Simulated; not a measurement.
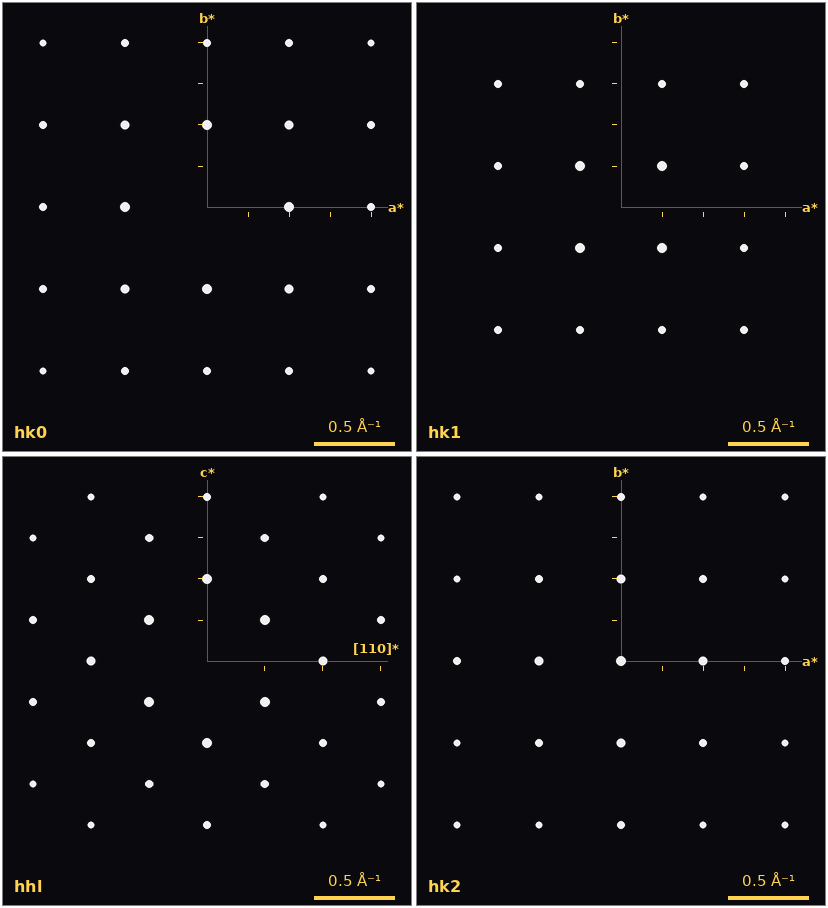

Four undistorted layers of reciprocal space, calculated for a single crystal (X-rays, kinematic |F|², B = 0.5 Å²). Tick marks count the reciprocal lattice steps of the conventional cell along each axis.

Read the reciprocal cell and give the direct cell.

Answer. a* = 0.258, b* = 0.258, c* = 0.258 Å⁻¹; the cell is cubic with a = 3.87 Å.

Which reflection conditions do the layers show?

Answer. Reflections are present only under these conditions. hkl: h + k = 2n, h + l = 2n; hk0: h = 2n, k = 2n; hhl: h + l = 2n; h00: h = 2n. The lattice is face-centred (F).

Which space groups fit?

Answer. The intensities have Laue symmetry m-3m (the hk0 layer shows 4mm, hk1 shows 4mm). With these conditions the candidates are F432 (No. 209), F-43m (No. 216), Fm-3m (No. 225). Diffraction geometry alone does not choose among them; the structure has Fm-3m. The compound is Ir. Structure: the end point of a relaxation with the program, DFT, PBE, plane waves (420 eV) with PAW, scalar-relativistic.

Run time: the PBE relaxation behind this took 9.9 s (wall time) on one thread (processor not recorded). The program was a development build.
